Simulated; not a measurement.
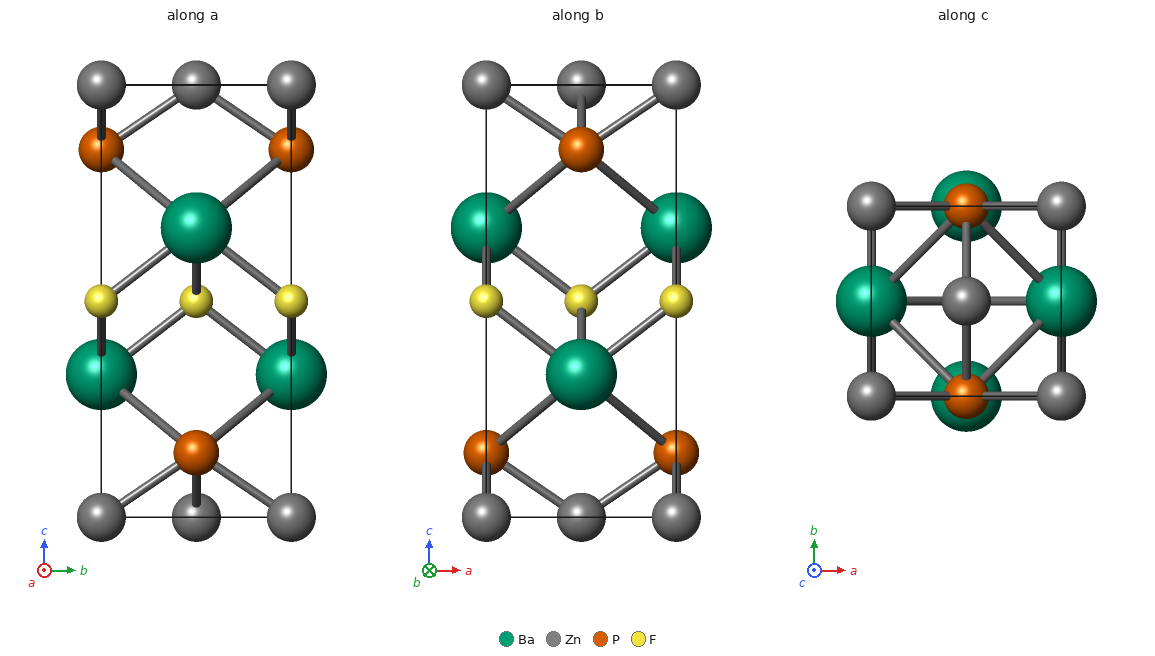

A ball-and-stick rendering, viewed along the a axis, along the b axis and along the c axis. The conventional unit cell is outlined; an atom on or near a face, edge or corner is repeated at each equivalent position.

The composition is BaZnPF.

Question: How is F coordinated?

Answer: Four Ba in a tetrahedral arrangement.

Question: Describe the connectivity.

Answer: With all bonds counted the structure is a three-dimensional framework. Leaving out the bonds to Ba, what remains is ZnP layers parallel to (001).

Provenance: a measured structure from the Crystallography Open Database. The atoms were relaxed in a fixed cell with DFT, PBE, plane-wave PAW, scalar-relativistic.

Cost: the run behind this (8 atoms in its input) took 71 s of wall time on one thread of Arm Neoverse V1, with a peak memory of 0.61 GiB. The host was shared, so the time is rough. The program was a development build.
